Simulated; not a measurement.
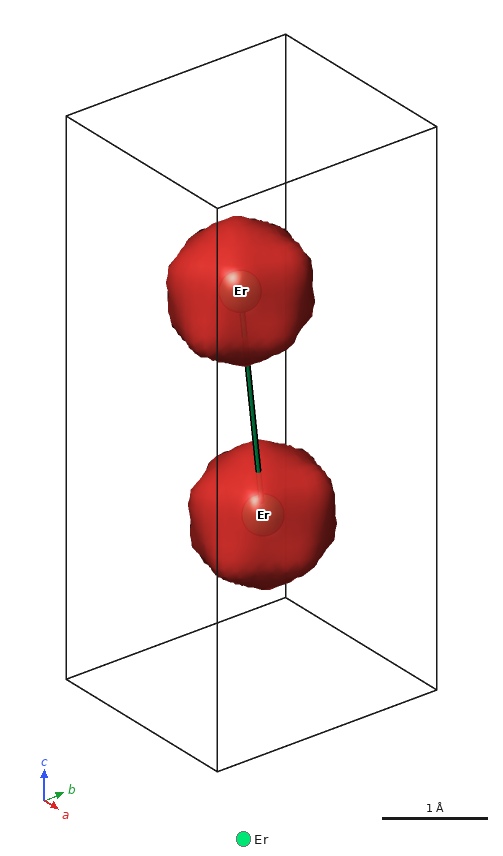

Er. Isosurface of the spin density at +0.3 e/Å³ (red), seen slightly off an axis. Sticks mark near contacts.

Space group P6₃/mmc; computed pressure about 3 GPa in this cell; the SCF solution may not be the lowest one; no Hubbard U on the f states and no spin–orbit coupling; the program warned that a lower state may break the symmetry and an open shell was started evenly filled; spin-polarised.

Method: Kohn-Sham DFT of a periodic cell, PBE, built-in PAW.

Core electrons are frozen (PAW), and the valence fields are smoothed inside the atomic spheres.

```yaml
crystal:
  lattice:
    - [3.55880, 0.00000, 0.00000]
    - [-1.77940, 3.08201, 0.00000]
    - [0.00000, 0.00000, 5.58740]
  atoms:
    - { symbol: Er, position: [0.66667, 0.33333, 0.75000] }
    - { symbol: Er, position: [0.33333, 0.66667, 0.25000] }
```

Q: Which atoms carry the moments, and with what signs?

A: The largest spin moments sit on Er: +2.3 μB (×2) in one cell of 2 atoms: parallel main moments (a ferromagnetic arrangement) in this solution. The cell of the calculation (2 atoms) carries 4.3 μB of net spin moment.

The PBE band structure behind this (2 atoms in its input) needed 35 s on 2 threads of Intel Xeon Platinum 8488C (Sapphire Rapids), with a peak memory of 0.47 GiB. Command: `dft run input.yaml --threads 2 --pin off --max-ram 5632MiB --backend cpu --events-out ev --progress --plain --runs-dir out`. The host was shared, and the program was a development build.
